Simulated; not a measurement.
# Single-point calculation, with input and output: MnS (part 1 of 2)

System: MnS (F-43m, 4 atoms in the cell).
Method: DFT r2SCAN+U, scalar-relativistic, plane waves, PAW, Ueff = 2 eV on Mn atom 1 d; Ueff = 2 eV on Mn atom 3 d, spin-polarised.

The structure derives from an entry of the Crystallography Open Database. It belongs to a series of runs on one base structure; here: random orbitals: harmonics, high filling. Figures and captions count atoms from 1; the log counts them from 0 in places.

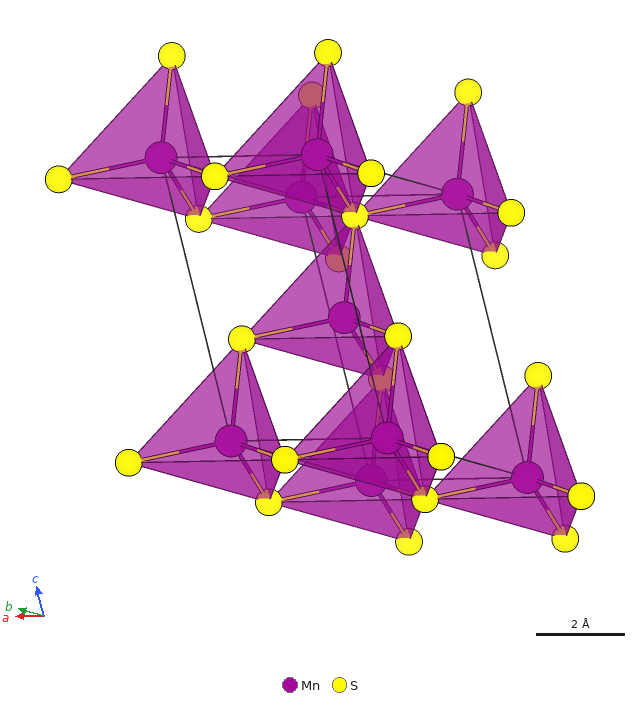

*The structure (polyhedral view of the reduced cell, seen at an oblique angle; polyhedra are completed across the faces of the cell).*

Results in brief:

| quantity | value |
| --- | --- |
| outcome | converged |
| space group (tolerance 0.01 Å) | F-43m (216) |
| electrons treated | 42 |
| free energy | −9623.2547 eV |
| Fermi energy | 7.752 eV |
| gap on the k-point mesh | 2.55 eV |
| net moment of the cell | 0.00 μB |
| integrated absolute moment | 9.66 μB |
| pressure | 1.64 GPa |
| largest force (length of the vector) | 0.141 eV/Å |
| hardware | 4 threads of Arm Neoverse N1, 24 GiB of memory available, shared host |
| wall time | 30 s (CPU time 1.9 min) |
| peak memory | 0.71 GiB |

Remarks:

Warnings of the run: no lower state was ruled out.

Input file:
```yaml
crystal:
  lattice:
    - [0.0, 2.8, 2.8]
    - [2.8, 0.0, 2.8]
    - [5.6, 5.6, 0.0]
  atoms:
    - { symbol: Mn, position: [0.0, 0.0, 0.0], spin: 5.0 }
    - { symbol: S, position: [0.75, 0.75, 0.375] }
    - { symbol: Mn, position: [0.0, 0.0, 0.5], spin: -5.0 }
    - { symbol: S, position: [0.75, 0.75, 0.875] }
basis:
  ecutwfc: 500
  ecutrho_ratio: 4
kpoints:
  mp_grid: { grid: [6, 6, 6] }
hamiltonian:
  xc: r2scan
  hubbard:
    sites:
      - { site: 0, l: d, u_eff: 2.0, starting_ns: [{ spin: up, occupation_matrix: s0up }, { spin: down, occupation_matrix: s0down }] }
      - { site: 2, l: d, u_eff: 2.0, starting_ns: [{ spin: up, occupation_matrix: s2up }, { spin: down, occupation_matrix: s2down }] }
    occupation_matrices:
      s0up:
        matrix:
          - [0.97, 0.0, 0.0, 0.0, 0.0]
          - [0.0, 0.97, 0.0, 0.0, 0.0]
          - [0.0, 0.0, 0.97, 0.0, 0.0]
          - [0.0, 0.0, 0.0, 0.97, 0.0]
          - [0.0, 0.0, 0.0, 0.0, 0.97]
      s0down:
        matrix:
          - [0.02, 0.0, 0.0, 0.0, 0.0]
          - [0.0, 0.02, 0.0, 0.0, 0.0]
          - [0.0, 0.0, 0.02, 0.0, 0.0]
          - [0.0, 0.0, 0.0, 0.02, 0.0]
          - [0.0, 0.0, 0.0, 0.0, 0.02]
      s2up:
        matrix:
          - [0.02, 0.0, 0.0, 0.0, 0.0]
          - [0.0, 0.02, 0.0, 0.0, 0.0]
          - [0.0, 0.0, 0.02, 0.0, 0.0]
          - [0.0, 0.0, 0.0, 0.02, 0.0]
          - [0.0, 0.0, 0.0, 0.0, 0.02]
      s2down:
        matrix:
          - [0.97, 0.0, 0.0, 0.0, 0.0]
          - [0.0, 0.97, 0.0, 0.0, 0.0]
          - [0.0, 0.0, 0.97, 0.0, 0.0]
          - [0.0, 0.0, 0.0, 0.97, 0.0]
          - [0.0, 0.0, 0.0, 0.0, 0.97]
    ns_hold: { iters: 12 }
scf:
  occupations: { method: gaussian, width: 0.05 }
  lower_state_search: "off"
  max_iter: 150
output:
  forces: true
  stress: true
  eigenvalues: true
  populations: true
  hubbard: { sites: [{ site: 0, l: d }, { site: 2, l: d }] }
  write_density: true
  write_potential: true
  elf: true
  volumetric_format: npy
magnetization:
  spin_polarized: true
```

Launched with:
```bash
dft run input.yaml --threads 4 --pin off --max-ram 6144MiB --backend cpu --events-out ev --progress --plain --runs-dir out
```

Output:
```
Mn: projections on atomic orbitals take those of the free atom [Ne] 3s2 3p6 3d5 4s2, of charge +0.00 (hamiltonian.pseudopotentials.projection_atoms); the dataset's partial waves leave at most 9.0e-7 of an orbital's norm unspanned inside its sphere
S: projections on atomic orbitals take those of the free atom [Ne] 3s2 3p4, of charge +0.00 (hamiltonian.pseudopotentials.projection_atoms); the dataset's partial waves leave at most 1.6e-7 of an orbital's norm unspanned inside its sphere
Engine: dft, aarch64-unknown-linux-gnu
Pseudopotentials: kind: paw
Pseudopotential: Mn, paw, valence charge 15, recommended cutoff 500 eV (meta_gga), Mn.paw
Pseudopotential: S, paw, valence charge 6, recommended cutoff 500 eV (meta_gga), S.paw
Functional definition: r2SCAN
  parameter k0 = 0.174
  parameter k1 = 0.065
  parameter a1 = 4.9479
  exchange = r2scan_x(k0 = k0, k1 = k1, a1 = a1)
  correlation = r2scan_c
Crystal: 4 atoms, lattice volume = 87.808 Å³
Basis set: ecut = 500 eV, 2243 PW (Γ), exchange–correlation on 120×120×240 points (64 copies of the dense FFT grid, shifted against one another)
Bands: 32, of which v1, the nominal top of the filled ones, is band 21 counted from 1 (20 counted from 0)
Symmetry: 6 space group operations
Space group: R3m (ITA 160), of the structure as read, at distance tolerance 4.4e-5 Å
Magnetic group: BNS 160.68 (UNI 1298), of the structure as read, at distance tolerance 4.4e-5 Å
k-points: 32 of 216 (time reversal used)
Non-local potential: Mn, projectors of the file, l = 0: 3, l = 1: 2, l = 2: 3, l = 3: 1
Non-local potential: S, projectors of the file, l = 0: 2, l = 1: 2, l = 2: 2
PAW form: soft (Blöchl's): semilocal exchange-correlation on the pseudo side does not see the compensation charge
PAW frozen core: Mn, regenerated for the run's functional (the file was generated under x = pbe(κ = 0.804, μ = 0.2195149727645171), c = pbe(β = 0.06672455060314922))
PAW frozen core: S, regenerated for the run's functional (the file was generated under x = pbe(κ = 0.804, μ = 0.2195149727645171), c = pbe(β = 0.06672455060314922))
PAW one-centre angular grid: Mn, 590 points (default); XC on 160 Gauss nodes
PAW one-centre angular grid: S, 302 points (default); XC on 160 Gauss nodes
Initial density: superposition of atomic densities (chi_scale 0.1, normalization cell, long waves kept (reshape's long-wave potential 0.00 eV rms))
Starting moments: Σ|m| = 10 μB on 2 of 4 sites
Starting magnetic order: antiferromagnet; a translation exchanges its spin sublattices: spin-degenerate at every k-point
Initial wavefunctions: pseudopotential atomic-orbital guess
Functional: x = r2scan, c = r2scan; τ floored in thin density (d = 2e-4 eV/Å³)
```
